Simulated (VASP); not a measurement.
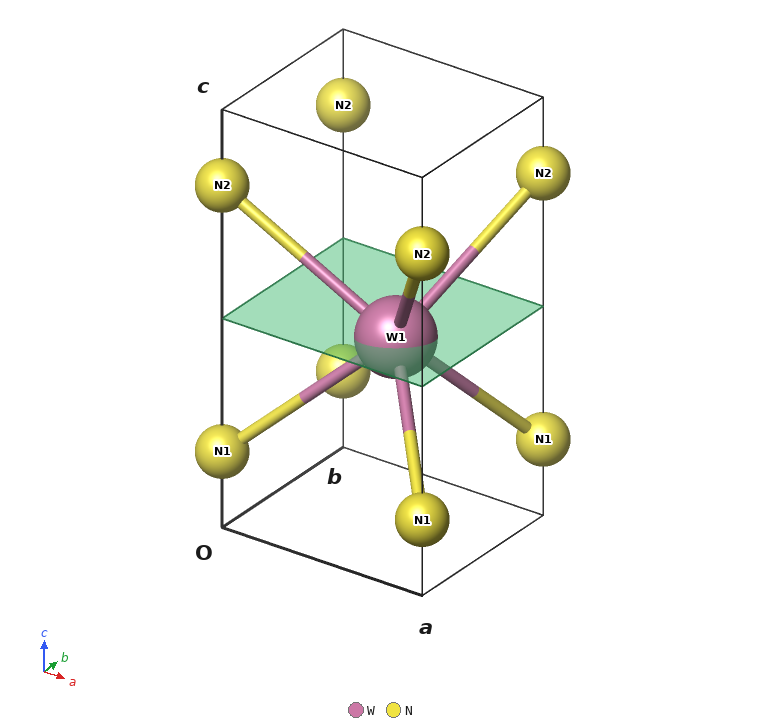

Crystal: WN2, a cell listed in the Materials Project, as set up for an electronic-structure calculation. The shaded plane is a symmetry element of the crystal. The drawing is computed from the coordinates (standard cell, symmetry found to 0.002 Å).

a = 2.916 Å, b = 2.916 Å, c = 3.901 Å, α = 90.00°, β = 90.00°, γ = 120.00°.

```
atom       x       y       z
  W1  0.6667  0.3333  0.5000
  N1  0.0000  0.0000  0.1818
  N2  0.0000  0.0000  0.8182
```

Q: Is it a mirror or a glide plane, and what is the operation?

A: It is a mirror plane, parallel to (0 0 1), through (1/2, 1/2, 1/2): x, y, z → x, y, −z+1.

Q: Onto which atom does it carry each atom (up to whole multiples of a, b and c)?

A: W1 → W1, N1 → N2, N2 → N1.

Run time: the PBE single point behind this (3 atoms in its input) took 37 s of wall time on one MPI rank of Intel Xeon Platinum 8375C (Ice Lake). The command was `mpirun -np 1 vasp_std > vasp.out`. The host was shared with other jobs.
